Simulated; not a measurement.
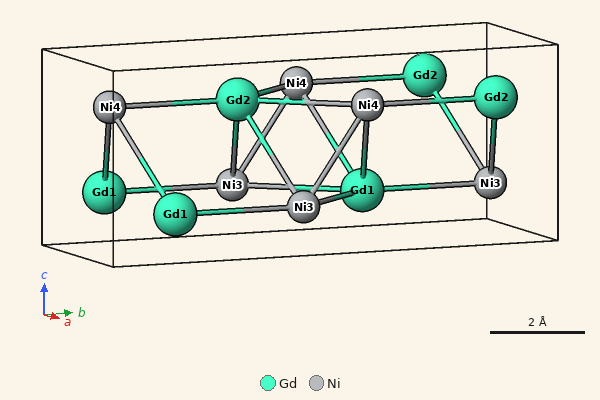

Fig. 1: The structure (ball-and-stick view of the cell 2 times as large as that of the calculation, set on its symmetry axes, seen slightly off an axis; atoms are numbered from 1 in the order of the input). An atom can appear more than once, as a periodic image. Near neighbours in the periodic cell (some may lie outside the picture): Gd has 7 Ni at 2.90 to 2.99 Å; Ni has 7 Gd at 2.90 to 2.99 Å and 2 Ni at 2.58 Å.

## Two runs on GdNi

System: GdNi (Cmcm, 4 atoms in the cell).
Method of run A: DFT, PBE+U, all-electron LAPW, scalar-relativistic, Ueff = 8 eV on Gd f, spin-polarised.

The structure derives from an entry of the Crystallography Open Database. Text and figures count atoms from 1; the logs count them from 0 in places.

Input file, run A:
```yaml
crystal:
  lattice:
    - [1.889, -5.1825, 0.0]
    - [1.889, 5.1825, 0.0]
    - [0.0, 0.0, 4.221]
  atoms:
    - { symbol: Gd, position: [0.86, 0.14, 0.25], spin: 7.0 }
    - { symbol: Gd, position: [0.14, 0.86, 0.75], spin: 7.0 }
    - { symbol: Ni, position: [0.572, 0.428, 0.25], spin: 1.5 }
    - { symbol: Ni, position: [0.428, 0.572, 0.75], spin: 1.5 }
magnetization:
  spin_polarized: true
kpoints:
  mp_grid: { grid: [7, 7, 6] }
scf:
  occupations: { method: fermi_dirac, width: 0.05 }
hamiltonian:
  xc: pbe
  pseudopotentials: { kind: all_electron, lapw: { basis_error: 0.001 } }
  hubbard: { sites: [{ species: Gd, l: f, u_eff: 8 }] }
output:
  forces: true
  stress: true
  eigenvalues: true
  hubbard: { sites: [{ species: Gd, l: f }, { species: Ni, l: d }] }
  populations: true
```

Command:
```bash
dft run input.yaml --threads 2 --pin off --max-ram 6144MiB --backend cpu --events-out ev --progress --plain --runs-dir out
```

Hardware: 2 threads of Arm Neoverse V1, 24 GiB of memory available, shared host.

Output, shortened to warnings, some set-up lines, iterations and results (run A):
```
Basis set: ecut = 283.65412943841403 eV, 901 PW (Γ), FFT grids on a1+a2, a2, a3, exchange–correlation at level 2
Symmetry: 8 space group operations
k-points: 64 of 294
Initial density: superposition of atomic densities (chi_scale 0.1, normalization cell)
[...]
SCF iter   1: F=—  HF=-696156.140099 eV  |F-HF|=—  |Δ(HF+E_count)|=         —  Δρ=6.21e-2 (↑1.54e-2 ↓6.21e-2)  dr2=1.02e1  dr2_m=7.81e-1  M=14.705 μB ∫|m|=14.706 μB  β_m=0.30 …
SCF iter   2: F=—  HF=-696157.788588 eV  |F-HF|=—  |Δ(HF+E_count)|=    1.65e0  Δρ=4.23e-2 (↑4.23e-2 ↓3.93e-2)  dr2=1.04e1  dr2_m=7.79e-3  M=16.444 μB ∫|m|=16.455 μB  β_m=0.21 …
SCF iter   3: F=—  HF=-696154.956469 eV  |F-HF|=—  |Δ(HF+E_count)|=    2.83e0  Δρ=4.80e-2 (↑1.22e-2 ↓4.80e-2)  dr2=6.86e0  dr2_m=4.26e-1  M=14.718 μB ∫|m|=14.718 μB  β_m=0.06 …
SCF iter   4: F=—  HF=-696153.870338 eV  |F-HF|=—  |Δ(HF+E_count)|=    1.09e0  Δρ=3.53e-2 (↑1.02e-2 ↓3.53e-2)  dr2=3.34e0  dr2_m=2.86e-1  M=14.784 μB ∫|m|=14.786 μB  β_m=0.04 …
SCF iter   5: F=—  HF=-696154.372212 eV  |F-HF|=—  |Δ(HF+E_count)|=   5.02e-1  Δρ=3.41e-2 (↑1.04e-2 ↓3.41e-2)  dr2=4.43e0  dr2_m=1.64e-1  M=14.681 μB ∫|m|=14.683 μB  β_m=0.08 …
[... 17 lines ...]
SCF iter   8: F=—  HF=-696153.561366 eV  |F-HF|=—  |Δ(HF+E_count)|=         —  Δρ=1.31e-5 (↑1.31e-5 ↓1.00e-5)  dr2=1.23e-6  dr2_m=6.87e-9  M=14.669 μB ∫|m|=15.258 μB  …
SCF iter   9: F=—  HF=-696153.561363 eV  |F-HF|=—  |Δ(HF+E_count)|=   2.87e-6  Δρ=1.16e-5 (↑1.16e-5 ↓8.22e-6)  dr2=9.82e-7  dr2_m=5.23e-9  M=14.669 μB ∫|m|=15.258 μB  …
SCF iter  10: F=—  HF=-696153.561361 eV  |F-HF|=—  |Δ(HF+E_count)|=   2.16e-6  Δρ=2.86e-6 (↑2.86e-6 ↓2.47e-6)  dr2=5.07e-8  dr2_m=4.02e-10  M=14.669 μB ∫|m|=15.258 μB  …
SCF iter  11: F=-696153.561361 eV  HF=-696153.561361 eV  |F-HF|=2.10e-8  |Δ(HF+E_count)|=   2.96e-7  Δρ=1.06e-6 (↑1.06e-6 ↓7.01e-7)  dr2=8.60e-9  dr2_m=5.25e-11  M=14.669 μB …
SCF 1 converged in 11 iterations: F = -696153.561361 eV  dr2 = 8.60e-9
SCF converged after 26 iterations (15 of them in the search for the orbital order of the open f shells)
Magnetization: 14.6692 μB (61.3346 up, 46.6654 down)
Absolute magnetization: 15.2583 μB (∫|ρ↑−ρ↓|)
Spin contamination: 0.0792 ħ² per cell (⟨S²⟩ above its minimum at these occupations)
Per-site moments (μB) at R_I (Å): [(7.182425784138093, 1.408165311171293), (7.182425784138093, 1.408165311171293), (-0.11500410102228997, 1.2924729595297637), (-0.11500410102228997, 1.2924729595297637)]
Free energy (F): -696153.561361 eV
Harris-Foulkes:  -696153.561361 eV  (|F-HF|=2.10e-8)
Internal energy: -696153.531635 eV  (E = F + TS)
E sigma→0 (E₀):  -696153.546498 eV
Entropy (-TS):   -0.029726 eV (-7.432 meV/atom)
Fermi energy:    16.295869 eV
--- Per-component energies (eV) ---
  E_band       = -7513.328911
  E_kinetic    = 750839.883645
  E_xc         = -17071.508630
  E_hubbard    = 0.142143  (on-site DFT+U / exact-exchange correction)
  E_vhub       = -55.810049  (the Hubbard potential's part of the band-sum identity)
  E_electrostatic = -1429922.048793  (all electrons and nuclei)
  E_smearing   = -0.029726  (= −TS)
  E_closure    = 0.000000  (closes the sum)
  E_atoms      = -696109.869434  (free atoms, spherical and without spin; not in F)
  Σ components = -696153.561361   (vs F -696153.561361, Δ=0.00e0)
  Basis errors (estimates in eV, not in F): energy 3.6e-4 per atom: plane waves 3.2e-4 (1.7e-4 summed), levels above the bands 1.7e-80, relativity 1.2e-7, radial functions 4.1e-5, core shells 1.1e-10; eigenvalues (radial functions only) 1.9e-6; not estimated: angular momenta, meshes, grids; target …
--- Forces (eV/Å), atoms counted from 1 ---
  atom   1  Gd     0.00000000    -0.03810153     0.00000000
  atom   2  Gd     0.00000000     0.03810153     0.00000000
  atom   3  Ni     0.00000000     0.05882522     0.00000000
  atom   4  Ni     0.00000000    -0.05882522     0.00000000
  max |Σ_I F_I| component: 6.94e-18 eV/Å
--- Stress (GPa, compression-positive) ---
        0.767208       0.000000       0.000000
        0.000000       0.838678       0.000000
        0.000000       0.000000       0.483909
  P = ⅓ Tr σ = 0.6966 GPa (6.966 kbar)
Occupation matrices written to [file]
--- Löwdin populations: 4 sites ---
  site symbol       q [e]    m [muB]
     0     Gd     64.1116     7.4615
     1     Gd     64.1116     7.4615
     2     Ni     27.7175    -0.1559
     3     Ni     27.7175    -0.1559
  spilling = 0.001858 (of n_electrons = 184.000000)
--- Occupation matrices: 4 shells (run DFT+U table (ortho-atomic); ε = 7.84e-6) ---
  Gd0 f_4F: site group C2v (mm2)
[...]
```

Run B used a changed input.

The two runs side by side:

```tsv
quantity	run A	run B
outcome	converged	converged
free energy per atom (eV)	−174038.3903	−174038.4842
energy per atom, smearing taken to zero (eV)	−174038.3866	−174038.4804
net moment of the cell (μB)	14.67	14.39
absolute moment of the cell (μB)	15.26	14.57
pressure (GPa)	0.70	−0.19
largest force (eV/Å)	0.059	0.107
irreducible k-points	64	64
plane waves at Γ	901	901
SCF iterations	–	14
wall time (shared host)	5.5 min	2.6 min
```

What was changed in the input?

The change (lines with − go, lines with + come):
```diff
-  hubbard: { sites: [{ species: Gd, l: f, u_eff: 8 }] }
```

The total energies belong to different models, so their difference says nothing on which is more stable or more accurate. The net moment of the cell goes from 14.67 to 14.39 μB. The pressure goes from 0.70 to −0.19 GPa. The largest force goes from 0.059 to 0.107 eV/Å. On the same kind of shared host run B took about 0.47 times as long.

Output, shortened to warnings, some set-up lines, iterations and results (run B):
```
Basis set: ecut = 283.65412943841403 eV, 901 PW (Γ), FFT grids on a1+a2, a2, a3, exchange–correlation at level 2
Symmetry: 8 space group operations
k-points: 64 of 294
Initial density: superposition of atomic densities (chi_scale 0.1, normalization cell)
[...]
SCF iter   1: F=—  HF=-696154.250017 eV  |F-HF|=—  |Δ(HF+E_count)|=         —  Δρ=5.04e-2 (↑1.95e-2 ↓5.04e-2)  dr2=4.42e0  dr2_m=8.13e-1  M=14.622 μB ∫|m|=14.623 μB  β_m=0.30 …
SCF iter   2: F=—  HF=-696154.490326 eV  |F-HF|=—  |Δ(HF+E_count)|=   2.40e-1  Δρ=3.27e-2 (↑1.83e-2 ↓3.27e-2)  dr2=1.52e0  dr2_m=4.38e-1  M=14.560 μB ∫|m|=14.563 μB  β_m=0.53 …
SCF iter   3: F=—  HF=-696156.053720 eV  |F-HF|=—  |Δ(HF+E_count)|=    1.56e0  Δρ=2.97e-2 (↑1.61e-2 ↓2.97e-2)  dr2=4.72e0  dr2_m=4.44e-2  M=14.442 μB ∫|m|=14.449 μB  β_m=0.42 …
SCF iter   4: F=—  HF=-696153.879324 eV  |F-HF|=—  |Δ(HF+E_count)|=    2.17e0  Δρ=3.27e-3 (↑3.13e-3 ↓3.27e-3)  dr2=9.47e-2  dr2_m=2.50e-4  M=14.367 μB ∫|m|=14.476 μB  …
SCF iter   5: F=—  HF=-696153.948718 eV  |F-HF|=—  |Δ(HF+E_count)|=         —  Δρ=2.28e-3 (↑2.28e-3 ↓2.10e-3)  dr2=5.28e-2  dr2_m=1.07e-4  M=14.375 μB ∫|m|=14.543 μB  …
[... 5 lines ...]
SCF iter  11: F=—  HF=-696153.936616 eV  |F-HF|=—  |Δ(HF+E_count)|=   1.12e-7  Δρ=5.93e-6 (↑4.89e-6 ↓5.93e-6)  dr2=1.83e-7  dr2_m=1.47e-9  M=14.385 μB ∫|m|=14.573 μB  …
SCF iter  12: F=—  HF=-696153.936617 eV  |F-HF|=—  |Δ(HF+E_count)|=   3.13e-8  Δρ=2.32e-6 (↑2.32e-6 ↓2.28e-6)  dr2=4.30e-8  dr2_m=2.76e-10  M=14.385 μB ∫|m|=14.573 μB  …
SCF iter  13: F=—  HF=-696153.936617 eV  |F-HF|=—  |Δ(HF+E_count)|=   1.75e-8  Δρ=1.56e-6 (↑1.56e-6 ↓1.10e-6)  dr2=1.19e-8  dr2_m=1.45e-10  M=14.385 μB ∫|m|=14.573 μB  …
SCF iter  14: F=-696153.936617 eV  HF=-696153.936617 eV  |F-HF|=9.31e-10  |Δ(HF+E_count)|=  3.49e-10  Δρ=6.81e-7 (↑6.81e-7 ↓4.23e-7)  dr2=1.02e-9  dr2_m=1.17e-10  M=14.385 μB …
SCF 1 converged in 14 iterations: F = -696153.936617 eV  dr2 = 1.02e-9
SCF converged after 14 iterations
Magnetization: 14.3854 μB (61.1927 up, 46.8073 down)
Absolute magnetization: 14.5727 μB (∫|ρ↑−ρ↓|)
Spin contamination: 0.0595 ħ² per cell (⟨S²⟩ above its minimum at these occupations)
Per-site moments (μB) at R_I (Å): [(7.0282705394078135, 1.408165311171293), (7.0282705394078135, 1.408165311171293), (-0.028692281762399574, 1.2924729595297637), (-0.028692281762399574, 1.2924729595297637)]
Free energy (F): -696153.936617 eV
Harris-Foulkes:  -696153.936617 eV  (|F-HF|=9.31e-10)
Internal energy: -696153.906203 eV  (E = F + TS)
E sigma→0 (E₀):  -696153.921410 eV
Entropy (-TS):   -0.030413 eV (-7.603 meV/atom)
Fermi energy:    16.252099 eV
--- Per-component energies (eV) ---
  E_band       = -7430.399145
  E_kinetic    = 750838.442638
  E_xc         = -17072.235023
  E_electrostatic = -1429920.113818  (all electrons and nuclei)
  E_smearing   = -0.030413  (= −TS)
  E_closure    = 0.000000  (closes the sum)
  E_atoms      = -696109.869434  (free atoms, spherical and without spin; not in F)
  Σ components = -696153.936617   (vs F -696153.936617, Δ=0.00e0)
  Basis errors (estimates in eV, not in F): energy 3.7e-4 per atom: plane waves 3.2e-4 (1.8e-4 summed), levels above the bands 1.6e-81, relativity 1.2e-7, radial functions 4.8e-5, core shells 1.3e-10; eigenvalues (radial functions only) 1.9e-6; not estimated: angular momenta, meshes, grids; target …
--- Forces (eV/Å), atoms counted from 1 ---
  atom   1  Gd     0.00000000    -0.10745089     0.00000000
  atom   2  Gd     0.00000000     0.10745089     0.00000000
  atom   3  Ni     0.00000000     0.02037051     0.00000000
  atom   4  Ni     0.00000000    -0.02037051     0.00000000
  max |Σ_I F_I| component: 0.00e0 eV/Å
--- Stress (GPa, compression-positive) ---
       -0.229765       0.000000       0.000000
        0.000000      -0.151756       0.000000
        0.000000       0.000000      -0.193315
  P = ⅓ Tr σ = -0.1916 GPa (-1.916 kbar)
--- Löwdin populations: 4 sites ---
  site symbol       q [e]    m [muB]
     0     Gd     64.1150     7.2383
     1     Gd     64.1150     7.2383
     2     Ni     27.7155    -0.0590
     3     Ni     27.7155    -0.0590
  spilling = 0.001842 (of n_electrons = 184.000000)
--- Occupation matrices: 4 shells (Löwdin-built; ε = 2.00e-2, provisional) ---
  Gd0 f_4F: site group C2v (mm2)
  Gd0 f_4F up     Tr n = 6.9918  λ = 0.998 0.999 0.999 0.999 0.999 0.999 0.999  [7× z3 0.14 A1(0.29)]
  Gd0 f_4F dn     Tr n = 0.1161  λ = 0.008 0.013 0.014 0.016 0.019 0.020 0.026  [7× z3 0.14 A1(0.29)]
  Gd1 f_4F: site group C2v (mm2)
  Gd1 f_4F up     Tr n = 6.9918  λ = 0.998 0.999 0.999 0.999 0.999 0.999 0.999  [7× z3 0.14 A1(0.29)]
[...]
```

For run A: DFT+U on an f shell has many self-consistent states, and spin–orbit coupling is left out here.
